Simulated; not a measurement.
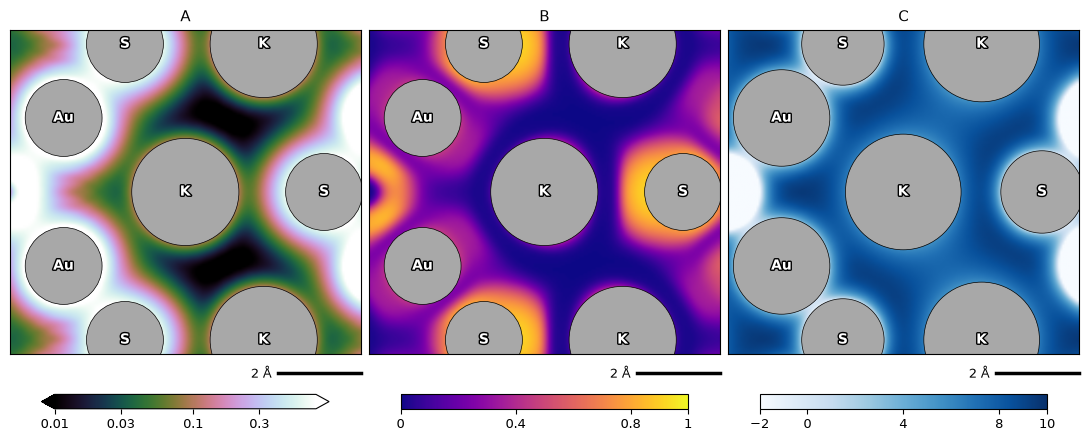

KAuS: 3 fields on the (100) plane of the conventional cell, with unlabelled colour scales. Grey discs cover the atomic cores.

Space group Cmcm.

Method: DFT PBE, scalar-relativistic, plane waves, PAW.

Question: The panels show electron localisation function, electrostatic potential energy of an electron and valence pseudo-density in some order. Assign them.

Answer: Panel A: valence pseudo-density. Panel B: electron localisation function. Panel C: electrostatic potential energy of an electron (low next to the atoms, rising into the space between them). From the grid: Au–S (2.33 Å): ρ at the midpoint is about 0.72 e/Å³; the ELF peaks at about 0.85 in the valence shell of S, 0.8 Å from its nucleus, and is about 0.40 at the midpoint. K–S (3.36 Å): the density is about 0.07 e/Å³ at the midpoint; the ELF peaks at about 0.90 in the valence shell of S, 0.9 Å from its nucleus, and drops to about 0.05 between the two atoms; a closed-shell, largely ionic contact.

Run time: a run of the PBE cell relaxation behind this (6 atoms in its input) took 24 s (wall time) on 4 threads (processor not recorded). Command: `dft run input.yaml --threads 4 --pin off --max-ram 9216MiB --backend cpu --events-out ev --progress --plain --runs-dir out`. The program was a development build.
